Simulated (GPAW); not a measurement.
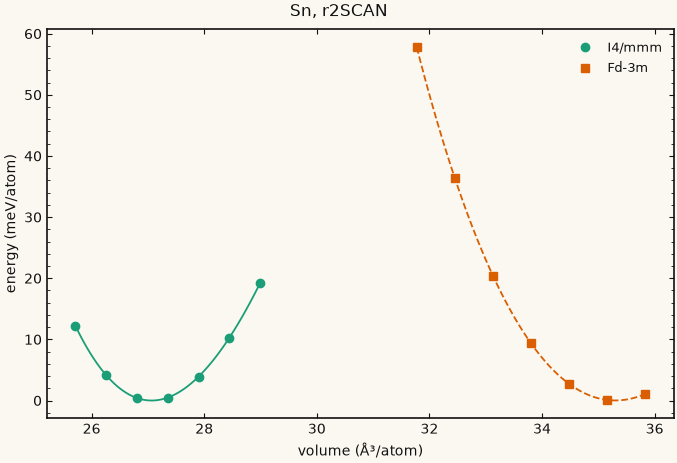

Plotted: energy against volume, with one curve for each structure, for Sn. Each energy curve has its own zero, so the curves don't rank the structures.

Method: PAW DFT in plane waves, on a grid or in atomic orbitals, no spin polarisation; energies at scaled volumes of the given cell, shape and fractions fixed, counted from the fit's minimum, third-order Birch-Murnaghan fit (GPAW 26.7.0). Level: r2SCAN.

```csv
setting,value
occupations,Fermi–Dirac
smearing width,0.05 eV
potentials,GPAW PAW data sets (gpaw data 1.2.1)
wave cutoff,600 eV
```

Settings that differ: I4/mmm: k mesh 10×10×10; Fd-3m: k mesh 7×7×7.

The numbers behind the figure:

I4/mmm:
```json
{"volume (Å³/atom)": "25.71", "energy (meV/atom)": "12.21"}
{"volume (Å³/atom)": "26.26", "energy (meV/atom)": "4.13"}
{"volume (Å³/atom)": "26.81", "energy (meV/atom)": "0.41"}
{"volume (Å³/atom)": "27.35", "energy (meV/atom)": "0.49"}
{"volume (Å³/atom)": "27.90", "energy (meV/atom)": "3.92"}
{"volume (Å³/atom)": "28.45", "energy (meV/atom)": "10.28"}
{"volume (Å³/atom)": "28.99", "energy (meV/atom)": "19.25"}
```

Fd-3m:
```json
{"volume (Å³/atom)": "31.77", "energy (meV/atom)": "57.80"}
{"volume (Å³/atom)": "32.45", "energy (meV/atom)": "36.43"}
{"volume (Å³/atom)": "33.13", "energy (meV/atom)": "20.43"}
{"volume (Å³/atom)": "33.80", "energy (meV/atom)": "9.35"}
{"volume (Å³/atom)": "34.48", "energy (meV/atom)": "2.73"}
{"volume (Å³/atom)": "35.16", "energy (meV/atom)": "0.10"}
{"volume (Å³/atom)": "35.83", "energy (meV/atom)": "1.04"}
```

Caveats: the fit and the printed pressures may not fully agree, or the minimum may lie near the end of the range; the atomic fractions, and in a volume scan the shape, are frozen while scaling, which makes layered, chain and framework solids too stiff.

Time and hardware: of two timed runs behind this (r2SCAN equation of state), the shorter needed 83 s of wall time and the longer 7.4 min, on 1 to 4 threads or MPI ranks of Arm Neoverse V2 or Intel Xeon 6975P-C (Granite Rapids). The hosts were shared with other jobs, which can slow a run.
